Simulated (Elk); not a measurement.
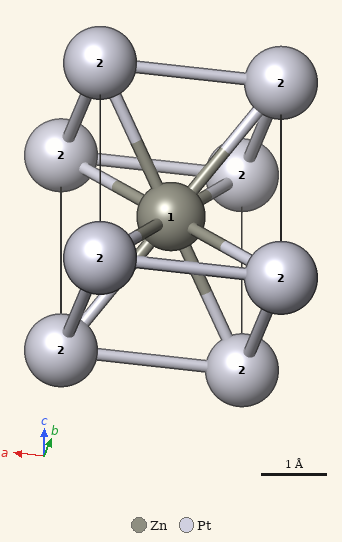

*The input geometry (ball-and-stick view of the cell of the calculation, seen at an oblique angle; atoms are numbered from 1 in the order of the input).*

**Single-point calculation of ZnPt**

System: ZnPt (P4/mmm, 2 atoms in the cell).
Method: DFT, PBEsol, all-electron APW+lo, Dirac cores, scalar-relativistic bands; ground state, no spin polarisation (Elk 11.2.3 (patched build)).

The structure derives from an entry of the Crystallography Open Database.

## Standard output
```
┌─────────────────────────────────┐
│ Elk code version 11.2.3 started │
└─────────────────────────────────┘

Info(readinput): the functional depends on the density's gradient
 twice the muffin-tin radial points are taken where nrmtscf is not given

┌──────────────────┐
│ Current task : 0 │
└──────────────────┘

Info(findsymcrys): atomic basis shift (lattice) :
  0.5000000000      0.5000000000      0.5000000000
See GEOMETRY.OUT for new atomic positions

Warning(gndstate): core states of species 1 leak from the muffin-tin :   0.3823537457E-03

Warning(gndstate): core states of species 2 leak from the muffin-tin :   0.7940985004E-03

┌──────────────────┐
│ Elk code stopped │
└──────────────────┘
```

## INFO.OUT (set-up, first and last loops)
```
┌─────────────────────────┐
│ Elk code version 11.2.3 │
└─────────────────────────┘

All units are atomic (Hartree, Bohr, etc.)

┌─────────────────────────────────────────────────┐
│ Ground-state run starting from atomic densities │
└─────────────────────────────────────────────────┘

Lattice vectors :
   5.412175621       0.000000000       0.000000000
   0.000000000       5.412175621       0.000000000
   0.000000000       0.000000000       6.632938697

Reciprocal lattice vectors :
   1.160935222       0.000000000       0.000000000
   0.000000000       1.160935222       0.000000000
   0.000000000       0.000000000      0.9472702212

Unit cell volume      :    194.2896853
Brillouin zone volume :    1.276702945

Muffin-tin inner radius fraction :   0.1000000000E-01

Nuclei treated as point charges

Species : 1 (Zn)
 parameters loaded from : Zn.in
 name : zinc
 nuclear charge    :   -30.00000000
 electronic charge :    30.00000000
 atomic mass :    119233.3130
 muffin-tin radius :    2.140000000
 number of radial points in muffin-tin :    749
 inner part over the whole radius :   0.9880304341E-02
 number on inner part of muffin-tin    :    533
 approximate nuclear radius :   0.7484757725E-04
 number of mesh points to nuclear radius :    269
 atomic positions (lattice), magnetic fields (Cartesian) :
  1 :   0.00000000  0.00000000  0.00000000    0.00000000  0.00000000  0.00000000

Species : 2 (Pt)
 parameters loaded from : Pt.in
 name : platinum
 nuclear charge    :   -78.00000000
 electronic charge :    78.00000000
 atomic mass :    355605.4401
 muffin-tin radius :    2.490000000
 number of radial points in muffin-tin :   1049
 inner part over the whole radius :   0.9751478755E-02
 number on inner part of muffin-tin    :    757
 approximate nuclear radius :   0.1029052813E-03
 number of mesh points to nuclear radius :    412
 atomic positions (lattice), magnetic fields (Cartesian) :
  1 :   0.50000000  0.50000000  0.50000000    0.00000000  0.00000000  0.00000000

Total number of atoms per unit cell :    2
Total muffin-tin volume :    105.7191711
 ratio of muffin-tin to unit cell volume :   0.5441316711

Spin treatment :
 spin-unpolarised

Number of Bravais lattice symmetries :   16
Number of crystal symmetries         :   16
Crystal has inversion symmetry
Real symmetric eigensolver will be used

k-point grid :     10    10     8
k-point offset :    0.000000000       0.000000000       0.000000000
k-point set is reduced with full crystal symmetry group
Total number of k-points :      105

Muffin-tin radius times maximum |G+k| :    7.500000000
 using average radius
Maximum |G+k| for APW functions       :    3.239740821
Maximum (1/2)|G+k|²                   :    5.247960293
Maximum |G| for potential and density :    14.00000000
Constant for pseudocharge density :    9
 order of it for each species :   16  16
 order of it for pair densities of each species (exact exchange by exxq0 0: 17) :    9  13
Radial integration step length :    4

G-vector grid sizes :     25    25    30
Number of G-vectors :     8893

Maximum angular momentum used for
 APW functions            :    9
 outer part of muffin-tin :    7
 inner part of muffin-tin :    2

Total nuclear charge    :   -108.0000000
Total core charge       :    60.00000000
Total valence charge    :    48.00000000
Total excess charge     :    0.000000000
Total electronic charge :    108.0000000

Effective Wigner radius, rₛ :   0.7544766324

Number of empty states         :     10
Total number of valence states :     35
Total number of core states    :     60

Third-order local-orbitals added for an l without core states : T
Total number of local-orbitals :     60

Exchange-correlation functional :     22     0     0
 PBEsol, Phys. Rev. Lett. 100, 136406 (2008)
 gradient requirement :    1
 generalised gradient approximation (GGA)

Smearing type :    3
 Fermi-Dirac
Smearing width :   0.1000000000E-02
Effective electronic temperature (K) :    315.7750248

Mixing type :    3
 Broyden mixing, J. Phys. A: Math. Gen. 17, L317 (1984)

Kohn-Sham potential initialised from atomic data

┌──────────────────────────────┐
│ Self-consistent loop started │
└──────────────────────────────┘

┌─────────────────┐
│ Loop number : 1 │
└─────────────────┘

Energies :
 Fermi                       :     0.21525219619854
 sum of occupied eigenvalues :     -12362.391221741
 electron kinetic            :      22919.462256944
 core electron kinetic       :      21890.646251072
 Coulomb                     :     -42734.417219475
 Coulomb potential           :     -34734.716766929
 nuclear-nuclear             :     -2026.2913080487
 electron-nuclear            :     -46730.967554562
 Hartree                     :      6022.8416431358
 Madelung                    :     -25367.058836011
 xc potential                :     -547.13671175658
 exchange                    :     -414.80543786206
 correlation                 :     -7.0335361036430
 electron entropic           :    -0.64469931342056E-04
 total energy                :     -20236.794000967

Charges :
 core                        :    60.00000000
 valence                     :    48.00000000
 interstitial                :    3.324934620
 muffin-tins (core leakage)
  species : 1 (Zn)
   atom 1                    :    28.40243469     (  0.4038300186E-03)
  species : 2 (Pt)
   atom 1                    :    76.27263069     (  0.8673600263E-03)
 total in muffin-tins        :    104.6750654
 total calculated charge     :    107.9980315
 total charge                :    108.0000000
 error                       :   0.1968468513E-02

[... loops left out ...]

┌──────────────────┐
│ Loop number : 16 │
└──────────────────┘

Energies :
 Fermi                       :     0.35443916721363
 sum of occupied eigenvalues :     -12352.718456024
 electron kinetic            :      22929.238950959
 core electron kinetic       :      21891.594863037
 Coulomb                     :     -42743.154115234
 Coulomb potential           :     -34725.962108361
 nuclear-nuclear             :     -2026.2913080487
 electron-nuclear            :     -46757.506691692
 Hartree                     :      6040.6438845072
 Madelung                    :     -25380.173061054
 xc potential                :     -555.99529862252
 exchange                    :     -415.36587721069
 correlation                 :     -7.0374595642629
 electron entropic           :    -0.51413463081887E-04
 total energy                :     -20236.318552463

Charges :
 core                        :    60.00000000
 valence                     :    48.00000000
 interstitial                :    3.072095881
 muffin-tins (core leakage)
  species : 1 (Zn)
   atom 1                    :    28.43524402     (  0.3823537457E-03)
  species : 2 (Pt)
   atom 1                    :    76.49266010     (  0.7940985004E-03)
 total in muffin-tins        :    104.9279041
 total calculated charge     :    107.9981767
 total charge                :    108.0000000
 error                       :   0.1823276740E-02

┌──────────────────────────────┐
│ Self-consistent loop stopped │
└──────────────────────────────┘

Warning : core states of species 1 leak from the muffin-tin :   0.3823537457E-03

Warning : core states of species 2 leak from the muffin-tin :   0.7940985004E-03

Wrote STATE.OUT
```

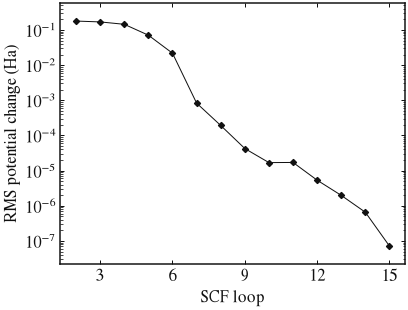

*Convergence of the self-consistent field: RMS potential change against the SCF loop.*

The residual falls almost steadily, with no more than small rises.

The run was set up as follows.

## Input (elk.in)
```
tasks
  0

xctype
  22

rgkmax
  7.5

gmaxvr
  14.0

lmaxapw
  9

lmaxo
  7

lmaxi
  2

nrmtscf
  1.5

lradstp
  4

nempty
  5

epspot
  1e-06

epsengy
  0.0001

maxscl
  150

swidth
  0.001

sppath
  './'

avec
  5.41217562093 0.00000000000 0.00000000000
  0.00000000000 5.41217562093 0.00000000000
  0.00000000000 0.00000000000 6.63293869744

atoms
  2
  'Zn.in'
  1
  0.500000000000 0.500000000000 0.500000000000   0.000 0.000 0.000
  'Pt.in'
  1
  0.000000000000 0.000000000000 0.000000000000   0.000 0.000 0.000

ngridk
  10 10 8
```

Run as:
```bash
OMP_NUM_THREADS=1 elk
```

## Summary

- outcome: converged
- space group (tolerance 0.01 Å): P4/mmm (123)
- total energy: −20236.318552 hartree
- Fermi energy: 0.354439 hartree
- hardware: 1 thread of Arm Neoverse V2, 24 GiB of memory available, shared host
- wall time: 28 s
- peak memory: 0.07 GiB

Warnings of the run: core states of species 1 leak from the muffin-tin; core states of species 2 leak from the muffin-tin. Spin–orbit coupling is left out, which matters for Pt.
